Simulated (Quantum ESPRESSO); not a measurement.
System: Cu (space group Cmcm).

Method: plane-wave DFT, no spin polarisation; energies at scaled volumes of the given cell, shape and fractions fixed, counted from the fit's minimum, third-order Birch-Murnaghan fit (Quantum ESPRESSO 7.5). All runs: no spin polarisation.

occupations Fermi–Dirac; smearing width 0.05 eV.

Settings that differ: r2SCAN: density cutoff 4790 eV, wave cutoff 1200 eV, k mesh 4×4×4, potentials SG15-PBE-1.2; PBEsol: density cutoff 6100 eV, wave cutoff 762 eV, k mesh 11×11×11, potentials GBRV-1.5-PBEsol.

Describe the result: the pressure against volume, with one curve for each functional. The cases: r2SCAN; PBEsol.

The fitted equilibrium volumes, smallest first, are PBEsol 11.914, r2SCAN 12.060 Å³/atom. The fitted bulk moduli, smallest first, are r2SCAN 143.5, PBEsol 152.5 GPa. For r2SCAN, the pressure falls from 11.33 GPa at volume 11.27 Å³/atom to −6.74 GPa at 12.71 Å³/atom, and changes sign near 12.05 Å³/atom. For PBEsol, the pressure falls from 9.02 GPa at volume 11.27 Å³/atom to −8.98 GPa at 12.71 Å³/atom, and changes sign near 11.88 Å³/atom.

r2SCAN:
```csv
volume (Å³/atom),pressure (GPa)
11.27,11.33
11.51,7.33
11.75,3.80
11.99,0.66
12.23,-2.11
12.47,-4.57
12.71,-6.74
```

PBEsol:
```csv
volume (Å³/atom),pressure (GPa)
11.27,9.02
11.51,5.11
11.75,1.58
11.99,-1.50
12.23,-4.33
12.47,-6.71
12.71,-8.98
```

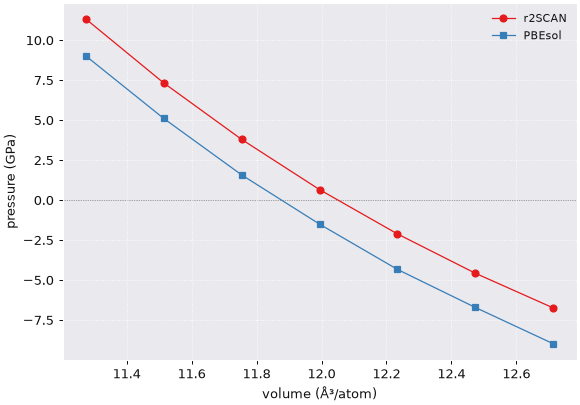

Note: coarse k mesh (r2SCAN); potentials made for another functional (r2SCAN); the atomic fractions, and in a volume scan the shape, are frozen while scaling, which makes layered, chain and framework solids too stiff.

Wall time of the runs with 2 atoms in the input: r2SCAN single point (7 runs), 39 to 42 s each; PBEsol single point (7 runs), 52 to 60 s each; r2SCAN equation of state, 4.7 min; PBEsol equation of state, 6.6 min. They ran on 2 MPI ranks of Intel Xeon 6975P-C (Granite Rapids). Launch command: `OMP_NUM_THREADS=1 mpirun -n 2 pw.x -nk 2 -in pw.in > pw.out`. The times give a sense of scale, and aren't a controlled comparison. The hosts were shared with other jobs, which can slow a run.
